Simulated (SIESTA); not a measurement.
**SiO$_{2}$: 7 runs along one coordinate**

System: SiO$_{2}$ (12 atoms in the cell).
Method: Kohn-Sham DFT of a periodic cell, LDA, PseudoDojo 0.4 standard, converted to PSML, no spin polarisation (SIESTA 5.4.2).

The 7 runs differ only in the geometry, by an even scaling of the cell at fixed fractional positions. The structure derives from an entry of the Crystallography Open Database.

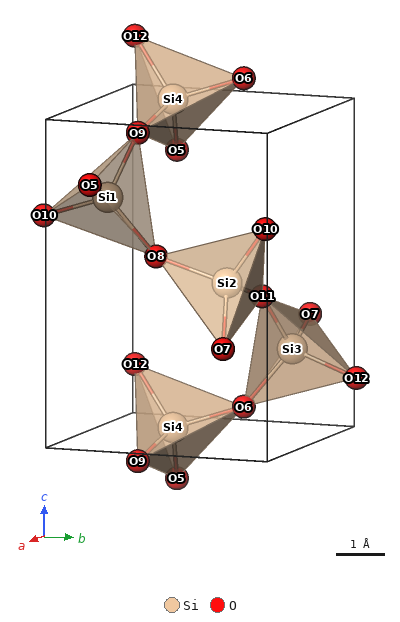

Figure 1. The structure of run 4 (polyhedral view of the cell of the calculation, seen slightly off an axis; polyhedra are completed across the faces of the cell; atoms are numbered from 1 in the order of the input). An atom can appear more than once, as a periodic image.

## Input of run 4
```
SystemName                      Cristobalite
SystemLabel                     SiO2
NumberOfSpecies                 2
NumberOfAtoms                   12
%block ChemicalSpeciesLabel
  1  14 Si
  2   8 O
%endblock ChemicalSpeciesLabel

LatticeConstant                 1.0 Ang
%block LatticeVectors
     4.9820000000     0.0000000000     0.0000000000
     0.0000000000     4.9820000000     0.0000000000
     0.0000000000     0.0000000000     6.9630000000
%endblock LatticeVectors
AtomicCoordinatesFormat         Fractional
%block AtomicCoordinatesAndAtomicSpecies
     0.7989700000     0.2010300000     0.7500000000  1  Si
     0.7010300000     0.7010300000     0.5000000000  1  Si
     0.2010300000     0.7989700000     0.2500000000  1  Si
     0.2989700000     0.2989700000     0.0000000000  1  Si
     0.1034700000     0.2398900000     0.8218700000  2  O
     0.2601100000     0.6034700000     0.0718700000  2  O
     0.8965300000     0.7601100000     0.3218700000  2  O
     0.7398900000     0.3965300000     0.5718700000  2  O
     0.6034700000     0.2601100000     0.9281300000  2  O
     0.7601100000     0.8965300000     0.6781300000  2  O
     0.3965300000     0.7398900000     0.4281300000  2  O
     0.2398900000     0.1034700000     0.1781300000  2  O
%endblock AtomicCoordinatesAndAtomicSpecies

%block kgrid.MonkhorstPack
    4   0   0  0.0
    0   4   0  0.0
    0   0   3  0.0
%endblock kgrid.MonkhorstPack
XC.Functional                   LDA
XC.Authors                      PW92
PAO.BasisSize                   DZP
PAO.EnergyShift                 0.003 Ry
Mesh.Cutoff                     800 Ry
OccupationFunction              FD
ElectronicTemperature           0.05 eV
MaxSCFIterations                120
SCF.MustConverge                false
SCF.Mixer.Method                Pulay
SCF.Mixer.Weight                0.25
SCF.Mixer.History               8
SCF.DM.Tolerance                5.0e-05
SCF.H.Tolerance                 1.0e-03 eV
WriteForces                     true
Charge.Mulliken                 end
```

Command:
```bash
siesta < SiO2.fdf > SiO2.out 2>&1
```

Run 6 differs from it as follows:
```diff
-     4.9820000000     0.0000000000     0.0000000000
-     0.0000000000     4.9820000000     0.0000000000
-     0.0000000000     0.0000000000     6.9630000000
+     5.0475601498     0.0000000000     0.0000000000
+     0.0000000000     5.0475601498     0.0000000000
+     0.0000000000     0.0000000000     7.0546289288
```

## Results, with one run withheld

| run | volume per atom (Å³) | free energy per atom, from the lowest run given (meV) | pressure (GPa) | gap on the mesh (eV) |
| --- | --- | --- | --- | --- |
| 1 | 13.538 | 36.98 | 13.00 | 6.25 |
| 2 | 13.826 | 17.54 | 8.71 | 6.16 |
| 3 | 14.114 | 5.45 | 4.82 | 6.05 |
| 4 | 14.402 | 0.00 | 1.31 | 5.94 |
| 5 | 14.690 | 0.55 | −1.86 | 5.82 |
| 6 | 14.978 | ? | ? | ? |
| 7 | 15.266 | 17.42 | −7.33 | 5.54 |

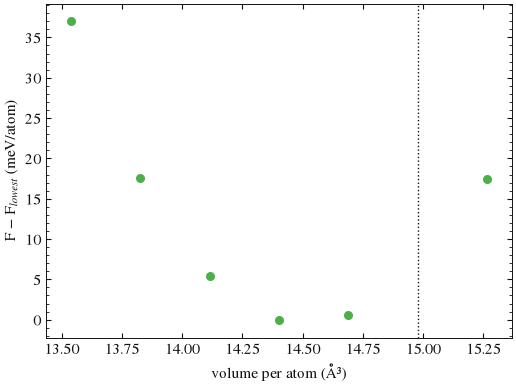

Figure 2. Free energy per atom of the runs given; the dotted line marks run 6.

Estimate the energy of run 6 from the others.

A cubic polynomial in V^(−2/3) (the Birch–Murnaghan form), fitted to the 6 runs given, misses them by under 0.01 meV per atom. With x = V^(−2/3) − 0.16984 Å⁻², it reads F = 1.4224 + 2100 x + 5.8372e+05 x² + 1.1516e+05 x³ (meV per atom). At run 6 it gives 6.53 meV per atom, and the run itself gives 6.53. The slope of the fit gives a pressure −dF/dV of −4.74 GPa there, and the run prints −4.73 GPa. The fit has its minimum at 14.517 Å³ per atom, where V d²F/dV² gives 162 GPa. Cell shape and fractional positions are held, so this is the stiffness under even scaling; the relaxed bulk modulus wasn't computed. The gap on the mesh goes, without turning, from 6.25 eV in run 1 to 5.54 eV in run 7; run 6 has 5.68 eV. These are gaps of this functional on this mesh, which can miss the band edges; they aren't the measured gap.

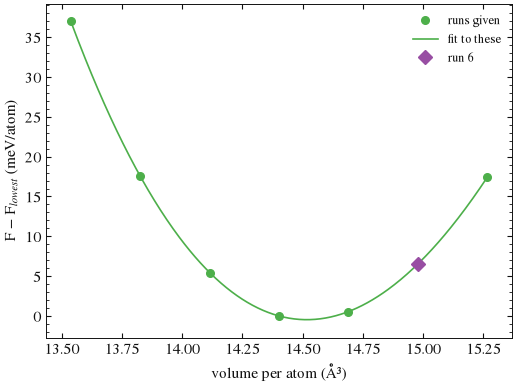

Figure 3. The fit and the withheld run.

## Some lines of the output (run 6)
```
[...]
outcell: Cell volume (Ang**3)        :    179.7369
stepf: Fermi-Dirac step function
siesta: Etot    =     -4055.765663
siesta: FreeEng =     -4055.765663
        iscf     Eharris(eV)        E_KS(eV)     FreeEng(eV)     dDmax    Ef(eV) dHmax(eV)
siesta: E_KS(eV) =            -4069.5274
siesta: E_KS - E_eggbox =     -4069.5274
siesta: Etot    =     -4069.527376
siesta: FreeEng =     -4069.527376
siesta:         Fermi =      -5.934845
siesta: Cell volume =        179.736873 Ang**3
    Orbital volume contribution        =           6.775405 eV
```

Notes: Points of doubt noted for this run: mulliken charges mean little with such far-reaching orbitals. With a small basis of atomic orbitals these values can differ much from converged plane-wave results.

Time and hardware: 7 timed runs behind this (LDA single point; inputs of 12 atoms) needed 2.1 to 2.3 min of wall time each (median 2.2 min), on one thread of Arm Neoverse V1. Launch command of the longest: `siesta SiO2.fdf > SiO2.out 2>&1`. The hosts were shared with other jobs, which can slow a run.
